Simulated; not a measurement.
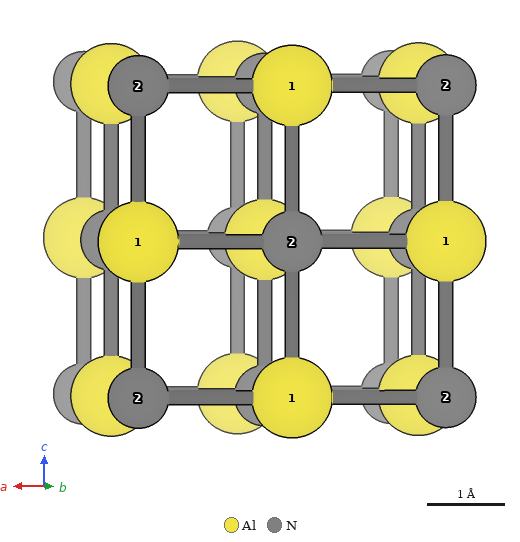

This is a symmetric starting cell of AlN. The picture is a ball-and-stick view of the conventional cell (4 times the calculation's cell), seen from a free direction. Lengths and directions refer to the drawn axes.

Method: DFT PBEsol, scalar-relativistic, plane waves, PAW. (plane-wave cutoff 420 eV; k-point mesh 10 × 10 × 10; occupations gaussian; smearing width 0.02 eV; no spin polarisation)

Now this is done to it. All lengths are scaled by +3.8 % (volume +11.8 %), the atoms keeping their fractional coordinates. No relaxation follows. The starting cell wasn't computed here and needn't be at equilibrium, so the pressure needn't be due to the change alone.

The input:
```yaml
crystal:
  lattice:
    - [0.0, 2.1115245063, 2.1115245063]
    - [2.1115245063, 0.0, 2.1115245063]
    - [2.1115245063, 2.1115245063, 0.0]
  atoms:
    - { symbol: Al, position: [0.5, 0.5, 0.5] }
    - { symbol: "N", position: [0.0, 0.0, 0.0] }
basis:
  ecutwfc: 420
kpoints:
  mp_grid: { grid: [10, 10, 10] }
hamiltonian:
  xc: pbesol
scf:
  occupations: { method: gaussian, width: 0.02 }
output:
  forces: true
  stress: true
  eigenvalues: true
```

Launched with:
```bash
dft run input.yaml --threads 1 --pin off --max-ram 1331MiB --backend cpu --events-out ev --progress --plain --runs-dir out
```

Predict the response.

Answer. Near-neighbour distances before and after: Al–N 2.035 → 2.112 Å. The space group stays Fm-3m (No. 225). The pressure is −26.2 GPa (not all of it need come from the change, since the unchanged cell can be under pressure at this level too). All forces vanish by symmetry.

Drawn alike, the variant:

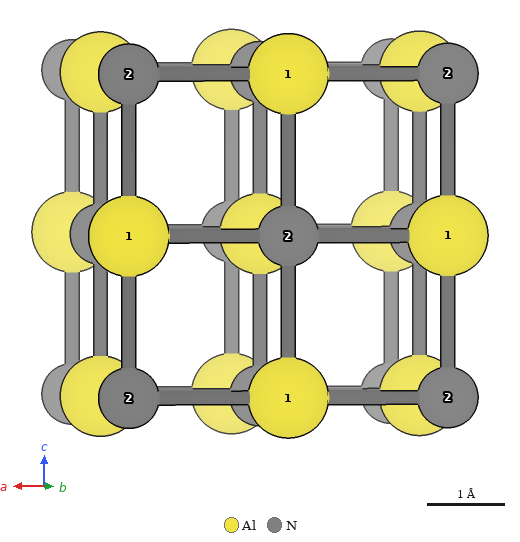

Time and hardware: the PBEsol single point behind this (2 atoms in its input) needed 1.7 s of wall time on one thread (processor not recorded). The program was a development build.
